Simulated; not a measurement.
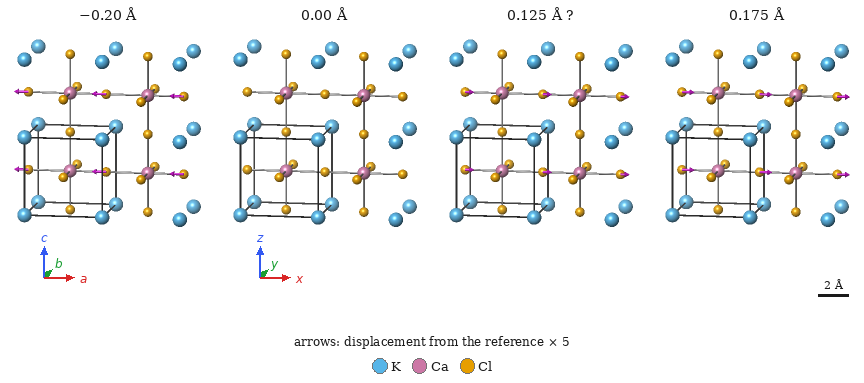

Crystalline KCaCl3 (Pm-3m): a Cl atom (one in each cell of 5 atoms) is moved along Cartesian [1 0 0], all else fixed. A ball-and-stick model of the cell of the calculation, repeated 2 × 1 × 2 with one cell outlined, seen slightly off an axis. Purple arrows: displacements from the reference.

Level of theory: DFT PBEsol, scalar-relativistic, plane waves, PAW. Settings: plane-wave cutoff 420 eV; k-point mesh 4 × 4 × 4; occupations gaussian; smearing width 0.05 eV; no spin polarisation. Energies (free energies at the smearing named) are counted from the relaxed crystal.

```csv
displacement (Å),ΔE (meV/cell)
−0.200,141.2
−0.100,33.9
0.000,0.0
0.025,2.1
0.050,8.4
0.075,18.9
0.125,?
0.150,77.6
0.175,106.7
```

Question: One row is withheld. What is its energy?

Answer: A straight line between the two neighbours gives 58.0 meV/cell. A cubic through the four nearest rows (0.050, 0.075, 0.150, 0.175) gives, with Lagrange weights, (−0.2000)(8.4) + (0.5000)(18.9) + (1.0000)(77.6) + (−0.3000)(106.7) = 53.4 meV/cell. The calculation gives 53.4 meV/cell, so the cubic is right to the digits shown and the straight line 4.6 meV/cell too high, as the curve bends upwards here.

The whole profile:

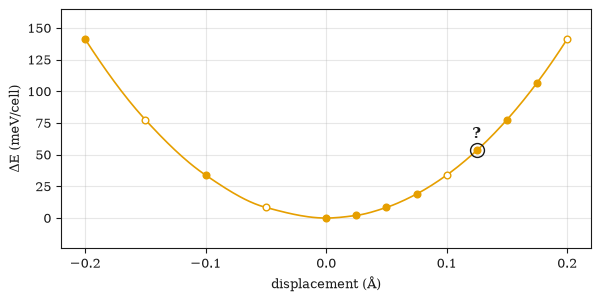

Time and hardware: 9 of the runs behind this (PBEsol single point; inputs of 5 atoms) needed 14 to 19 s of wall time each (median 16 s), on one thread of Intel Xeon at 2.5 GHz (Skylake/Cascade Lake). Launch command: `dft run input.yaml --threads 1 --pin off --max-ram 2560MiB --backend cpu --events-out ev --progress --plain --runs-dir out`. The hosts were shared, and the program was a development build.
